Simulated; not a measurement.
AlN: single-point calculation

The run: single-point calculation of AlN (2 atoms in the cell). Method and program: DFT PBEsol, scalar-relativistic, plane waves, PAW, PAW set soft_1, no spin polarisation.

The structure derives from a Materials Project entry. Figures and captions count atoms from 1; the log counts them from 0 in places.

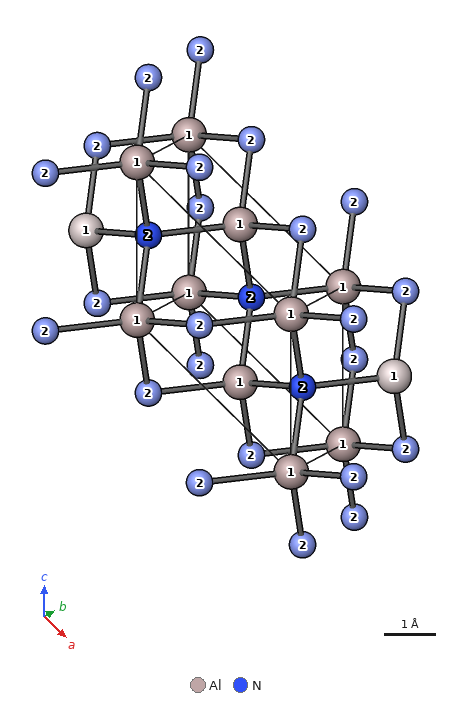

Fig. 1: The structure as given in the input (ball-and-stick view of the cell 2 times as large as that of the calculation, set on its symmetry axes, seen slightly off an axis; neighbours outside the cell are drawn fainter; atoms are numbered from 1 in the order of the input).

### Input file
```yaml
crystal:
  lattice:
    - [0.0, 2.290866945, 2.1375515447]
    - [2.1375515447, 0.0, 2.1375515447]
    - [2.1375515447, 2.290866945, 0.0]
  atoms:
    - { symbol: Al, position: [-0.0112666392, 0.0112666392, 0.0112666392] }
    - { symbol: "N", position: [0.77170281, 0.72829719, 0.72829719] }
basis:
  ecutwfc: 520.0
kpoints:
  mp_grid: { grid: [10, 10, 10] }
hamiltonian:
  xc: pbesol
  pseudopotentials: { kind: paw, paw: { folder: soft_1 } }
scf:
  occupations: { method: gaussian, width: 0.05 }
output:
  forces: true
  stress: true
  eigenvalues: true
  write_density: true
  write_potential: true
  elf: true
  volumetric_format: npy
```

Hardware: 1 thread of Intel Xeon (Granite Rapids), 32 GiB of memory available, shared host.

Launch command:
```bash
dft run input.yaml --threads 1 --pin off --max-ram 2048MiB --backend cpu --events-out ev --progress --plain --runs-dir out
```

### Output
```
Warning: [file] the record states the generating functional pbe (its physics header spells it `PBE`), which answers neither for hamiltonian.xc's functional nor for the pbesol family's — results may be inconsistent (PPs are generated against a specific XC)
Warning: [file] the record states the generating functional pbe (its physics header spells it `PBE`), which answers neither for hamiltonian.xc's functional nor for the pbesol family's — results may be inconsistent (PPs are generated against a specific XC)
Engine: dft, x86_64-unknown-linux-gnu
Pseudopotentials: kind: paw
Pseudopotential: Al, paw, valence charge 3, recommended cutoff 420 eV (normal), [file]
Pseudopotential: N, paw, valence charge 5, recommended cutoff 420 eV (normal), [file]
Functional definition: PBEsol
  exchange = pbesol_x
  correlation = pbesol_c
Crystal: 2 atoms, lattice volume = 20.935 Å³
Basis set: ecut = 520 eV, 549 PW (Γ), exchange–correlation on 48×48×48 points (8 copies of the dense FFT grid, shifted against one another)
Bands: 8, of which v1, the nominal top of the filled ones, is band 4 counted from 1 (3 counted from 0)
Symmetry: 2 space group operations
Space group: C2 (ITA 5), of the structure as read, at distance tolerance 2.8e-5 Å
k-points: 282 of 1000 (time reversal used)
Non-local potential: Al, projectors of the file, l = 0: 2, l = 1: 2, l = 2: 1
Non-local potential: N, projectors of the file, l = 0: 2, l = 1: 2, l = 2: 1
PAW form: soft (Blöchl's): semilocal exchange-correlation on the pseudo side does not see the compensation charge
PAW frozen core: Al, regenerated for the run's functional, and the local potential with it (the file was generated under x = pbe(κ = 0.804, μ = 0.2195149727645171), c = pbe(β = 0.06672455060314922))
PAW frozen core: N, regenerated for the run's functional, and the local potential with it (the file was generated under x = pbe(κ = 0.804, μ = 0.2195149727645171), c = pbe(β = 0.06672455060314922))
PAW one-centre angular grid: Al, 110 points (default); XC on 64 Gauss nodes
PAW one-centre angular grid: N, 110 points (default); XC on 64 Gauss nodes
Initial density: superposition of atomic densities (chi_scale 0.1, normalization cell, long waves kept (reshape's long-wave potential 0.00 eV rms))
Initial wavefunctions: pseudopotential atomic-orbital guess
Functional: x = pbesol(κ = 0.804, μ = 0.12345679012345678), c = pbesol(β = 0.046)
SCF iter   1: F=—  HF=-907.143091 eV  |F-HF|=—  |Δ(HF+E_count)|=         —  Δρ=1.32e-1  dr2=4.49e0  ethr=3.10e-3  ⟨swp⟩=4.3  Hψ=16354  notcnv=0
preconditioner: auto → none  [insulator: Δε(μ)=4.943 eV  Ē_g=16.361 eV  σ=0.050 eV  W_gap=1.00  n_scr=0 (ndim 8)  ℏωp=23.0 eV  f_vac=0.000  D(μ)=0.00/eV (n_scr^D=0)  ε∞_Penn≈3.0]
SCF iter   2: F=—  HF=-905.976691 eV  |F-HF|=—  |Δ(HF+E_count)|=    1.17e0  Δρ=7.53e-2  dr2=7.16e-1  ethr=3.10e-3  ⟨swp⟩=3.0  Hψ=7544  notcnv=0
SCF iter   3: F=—  HF=-905.769592 eV  |F-HF|=—  |Δ(HF+E_count)|=   2.07e-1  Δρ=2.25e-2  dr2=5.36e-2  ethr=3.10e-3  ⟨swp⟩=2.3  Hψ=5355  notcnv=0
SCF iter   4: F=—  HF=-905.755005 eV  |F-HF|=—  |Δ(HF+E_count)|=   1.46e-2  Δρ=1.07e-3  dr2=1.20e-4  ethr=6.71e-4  ⟨swp⟩=2.0  Hψ=3720  notcnv=0
SCF iter   5: F=—  HF=-905.754968 eV  |F-HF|=—  |Δ(HF+E_count)|=   3.69e-5  Δρ=3.27e-4  dr2=6.08e-6  ethr=1.50e-6  ⟨swp⟩=2.2  Hψ=3286  notcnv=0
SCF iter   6: F=—  HF=-905.754958 eV  |F-HF|=—  |Δ(HF+E_count)|=   9.63e-6  Δρ=5.77e-5  dr2=3.41e-7  ethr=7.60e-8  ⟨swp⟩=2.3  Hψ=3205  notcnv=0
SCF iter   7: F=-905.754958 eV  HF=-905.754958 eV  |F-HF|=4.84e-10  |Δ(HF+E_count)|=   1.06e-7  Δρ=7.04e-6  dr2=5.00e-9  ethr=1.25e-9  ⟨swp⟩=8.7  Hψ=14844  notcnv=0
SCF 1 converged in 7 iterations: F = -905.754958 eV  dr2 = 5.00e-9
  greatest PAW one-centre occupation: 0.788 electrons in one spin orbital (limit 2), on the N atom at site 1 (counted from 0), in its partial waves of l = 0
SCF converged after 7 iterations
Free energy (F): -905.754958 eV
Harris-Foulkes:  -905.754958 eV  (|F-HF|=4.84e-10)
Internal energy: -905.754958 eV  (E = F + TS)
E sigma→0 (E₀):  -905.754958 eV
Fermi energy:    8.543371 eV
--- Per-component energies (eV) ---
  E_band       = 14.259614
  E_kinetic    = 155.922870
  E_local      = -208.848497  (includes V_loc(G=0)·N_el)
  E_nonlocal   = 45.082230
  E_hartree    = 76.353399
  E_xc         = -97.934600
  E_vxc        = -106.415868  (∫ρ·V_xc dr)
  E_paw        = -580.437264  (= ΣΔE_a)
  E_vpaw       = -24.188346  (= ΣTr[D̂ρ^β])
  E_aug_tail   = -0.000030  (compensation charges beyond the density's cutoff)
  E_ewald      = -295.940304
  E_core_change = 0.047238  (= ΣΔE_core)
  E_smearing   = -0.000000  (= −TS)
  E_closure    = 0.000000  (closes the sum)
  Σ components = -905.754958   (vs F -905.754958, Δ=0.00e0)
--- Forces (eV/Å), atoms counted from 1 ---
  atom   1  Al    -1.88383759     0.00000000     0.00000000
  atom   2  N      1.88380049    -0.00000000     0.00000000
  max |Σ_I F_I| component: 3.71e-5 eV/Å
--- Stress (GPa, compression-positive) ---
        3.189069       0.000000       0.000000
        0.000000      -3.593352      -9.861574
        0.000000      -9.861555       6.936859
  P = ⅓ Tr σ = 2.1775 GPa (21.775 kbar)
--- Band table (eV; the first three rows and the last of 282) ---
  k-point 0: bands = ["-8.0972", "6.3607", "6.9601", "7.1645", "10.8350", "19.2188", "19.2705", "19.2940"]
  k-point 1: bands = ["-7.9491", "5.7354", "6.7678", "7.0969", "11.4631", "18.6069", "19.3513", "19.6787"]
  k-point 2: bands = ["-7.5269", "4.2293", "6.5755", "6.9679", "12.5436", "17.6375", "19.1101", "19.8781"]
  k-point 281: bands = ["-5.2892", "2.1016", "4.8763", "4.9163", "9.9222", "14.7844", "20.8427", "21.2554"]
```

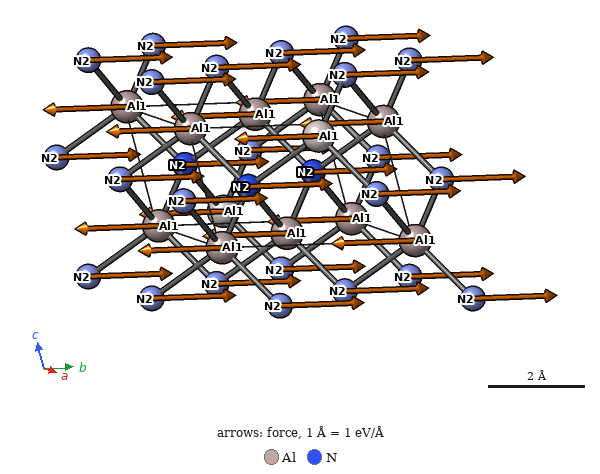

Fig. 2: Forces on the atoms as orange arrows (ball-and-stick view of the cell 2 times as large as that of the calculation, set on its symmetry axes, seen slightly off an axis; neighbours outside the cell are drawn fainter; atoms are numbered from 1 in the order of the input). The largest act on Al1 (1.88 eV/Å); N2 (1.88 eV/Å). The geometry is not a stationary point of this energy.

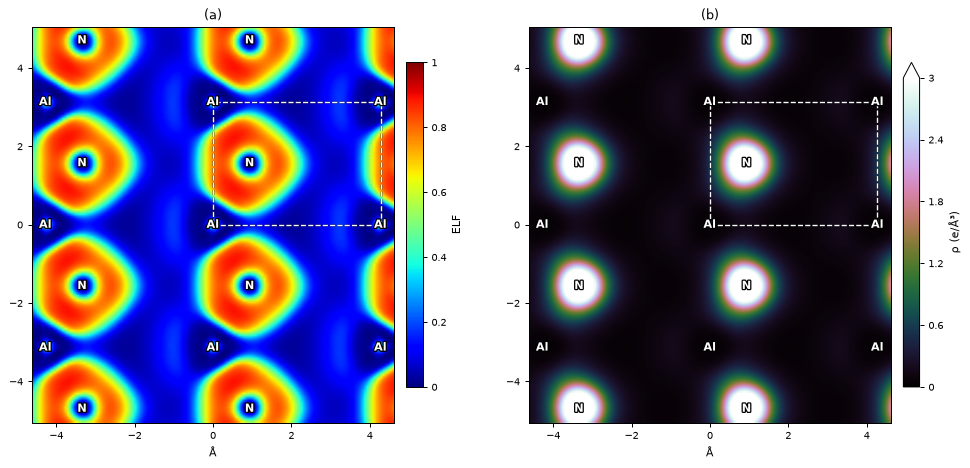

Fig. 3: (a) electron localisation function; (b) valence pseudo-density on the (100) plane of the conventional cell. Atoms in the plane: Al and N. Al–N (1.82 Å): ρ is about 0.77 e/Å³ halfway; the ELF is about 0.85 at the midpoint. Away from the nuclei the density in this plane falls to 0.05 e/Å³ at its lowest. The fields are those of the smooth PAW valence density.

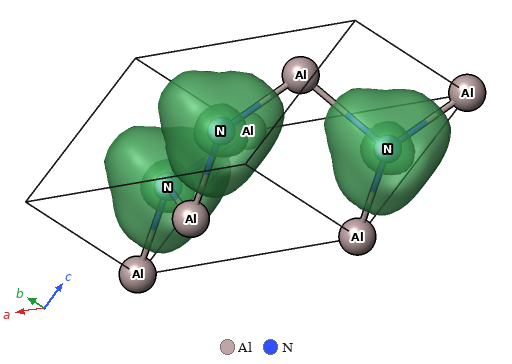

Fig. 4: Isosurface of the electron localisation function at 0.7 (green), seen at an oblique angle. Only the valence region is drawn (cores and ρ < 0.01 e/Å³ removed). Sticks mark near contacts. The outline is the cell set on symmetry axes.

### Key numbers

```csv
quantity,value
outcome,converged
space group (tolerance 0.01 Å),C2 (5)
electrons treated,8
free energy,−905.7550 eV
Fermi energy,8.543 eV
gap on the k-point mesh,2.76 eV
pressure,2.18 GPa
largest force (length of the vector),1.884 eV/Å
wall time,4.3 s
peak memory,0.44 GiB
```

### Remarks

The program warns: the PAW datasets were made with another functional.
